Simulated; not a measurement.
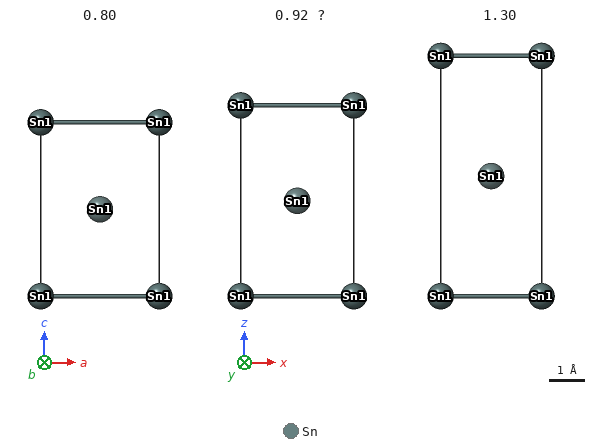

A scan of a crystal of Sn (I4/mmm): the ratio of the cell's length along z to its lengths across, counted as 1 for the reference, is changed at fixed volume (a c/a path), with the atoms kept at their fractional coordinates. x, y and z are the Cartesian axes of the input. The picture is a ball-and-stick view of the conventional cell (2 times the calculation's cell), seen along the b axis. Lengths and directions refer to the drawn axes.

Computed with DFT r2SCAN, scalar-relativistic, plane waves, PAW. Set-up: plane-wave cutoff 500 eV; k-point mesh 24 × 24 × 24; occupations gaussian; smearing width 0.15 eV; no spin polarisation. Energies (free energies at the smearing named) are counted from the cell as listed in its source, which wasn't relaxed.

```
axial ratio over its reference value  energy change (meV/atom)
                                0.80                      −9.1
                                0.85                      −9.3
                                0.92                         ?
                                0.96                      −4.3
                                1.00                       0.0
                                1.05                       8.8
                                1.10                      22.4
                                1.20                      67.0
                                1.30                     138.5
```

> One row is withheld. What is its energy?

A straight line between the two neighbours gives −6.1 meV/atom. A cubic through the four nearest rows (0.80, 0.85, 0.96, 1.00) gives, with Lagrange weights, (−0.1400)(−9.1) + (0.4655)(−9.3) + (0.9545)(−4.3) + (−0.2800)(0.0) = −7.2 meV/atom. The calculation gives −7.1 meV/atom, so the cubic is 0.1 meV/atom too low and the straight line 1.0 meV/atom too high, as the curve bends upwards here.

The whole profile:

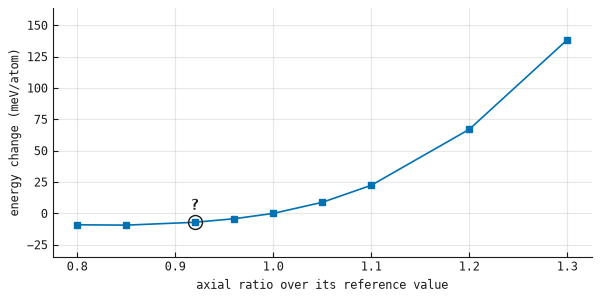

Time and hardware: 9 of the runs behind this (r2SCAN single point) took 19 s to 1.8 min of wall time each (median 24 s), on one thread of AMD EPYC (Zen 3) or Intel Xeon 6975P-C (Granite Rapids). Launch command: `dft run input.yaml --threads 1 --pin off --max-ram 2560MiB --backend cpu --events-out ev --progress --plain --runs-dir out`. The hosts were shared, and the program was a development build.
